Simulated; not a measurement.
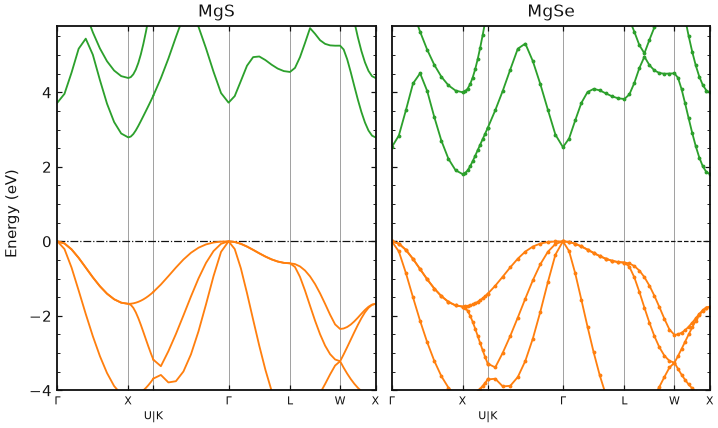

Band structures of two compounds with space group Fm-3m and 2 atoms in the cell that differ in one element, each in its own cell. Zero is the valence-band top, or the Fermi level for a metal. Level of theory: DFT, PBE, plane waves, PAW, no spin polarisation.

Question: What does putting Se in place of S do to the gap?

Answer: Gaps along the path: MgS 2.79 eV (indirect), at 17.6 Å³ per atom; MgSe 1.80 eV (indirect), at 20.5 Å³ per atom. Going from S to the heavier Se narrows the gap by 0.99 eV.

Cost: of two timed runs behind this (PBE band structure), the shorter took 0.77 s of wall time and the longer 1.1 s, on 2 threads of AMD EPYC 7R13 (Zen 3). Shared hosts; development build.
